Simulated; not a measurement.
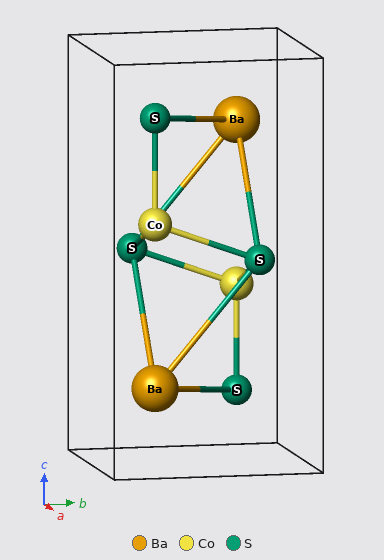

Structure drawing (ball-and-stick), viewed slightly off an axis. The wireframe shows the simulation cell.

```cif
data_structure
_symmetry_space_group_name_H-M 'P 1'
_symmetry_Int_Tables_number 1
_cell_length_a 4.5821
_cell_length_b 4.5821
_cell_length_c 8.9587
_cell_angle_alpha 90.000
_cell_angle_beta 90.000
_cell_angle_gamma 90.455
_cell_volume 188.09
loop_
_atom_site_label
_atom_site_type_symbol
_atom_site_fract_x
_atom_site_fract_y
_atom_site_fract_z
_atom_site_occupancy
Ba1 Ba 0.25000 0.75000 0.80190 1
Ba2 Ba 0.75000 0.25000 0.19810 1
Co1 Co 0.25000 0.75000 0.40680 1
Co2 Co 0.75000 0.25000 0.59320 1
S1 S 0.25000 0.75000 0.15040 1
S2 S 0.75000 0.25000 0.84960 1
S3 S 0.75000 0.75000 0.50000 1
S4 S 0.25000 0.25000 0.50000 1
```

All computed values are from DFT, PAW plane waves, r2SCAN+U. Settings: 500 eV cutoff, k-grid 5×5×3, Gaussian smearing of 0.14 eV, U_eff = 4.03 eV on Co d, collinear spins.

> How large are the site moments, and how do they order?

In the lowest state found: antiferromagnetic (within this cell). Site moments: 1 Co +2.6 μB and 1 Co −2.6 μB. The net spin moment of the whole cell is 0.0 μB.

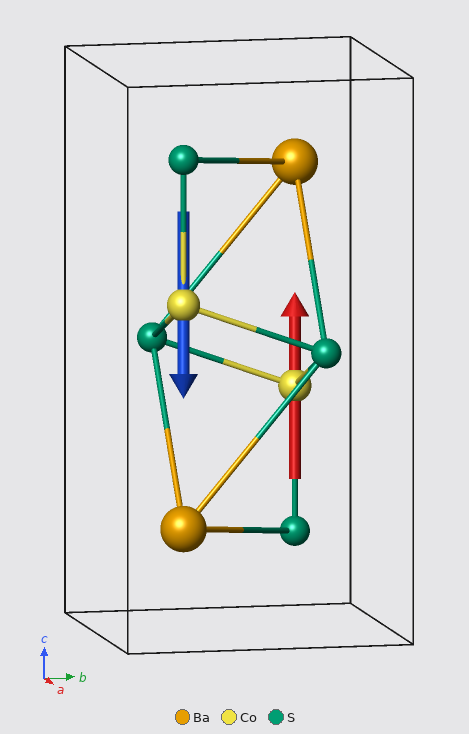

Arrows are the site magnetic moments above 0.25 μB (those induced on non-metal atoms are left out); longer means larger, and red and blue are up and down (without spin-orbit coupling the axis itself is arbitrary).

Shown is a structure as deposited in the Crystallography Open Database, scaled to 100.6 % of the listed volume, as it stood before any relaxation. It was the input of a calculation with the program.

Time and hardware: the run behind this (8 atoms in its input) took 4.9 min of wall time on one thread (processor not recorded). The program was a development build.
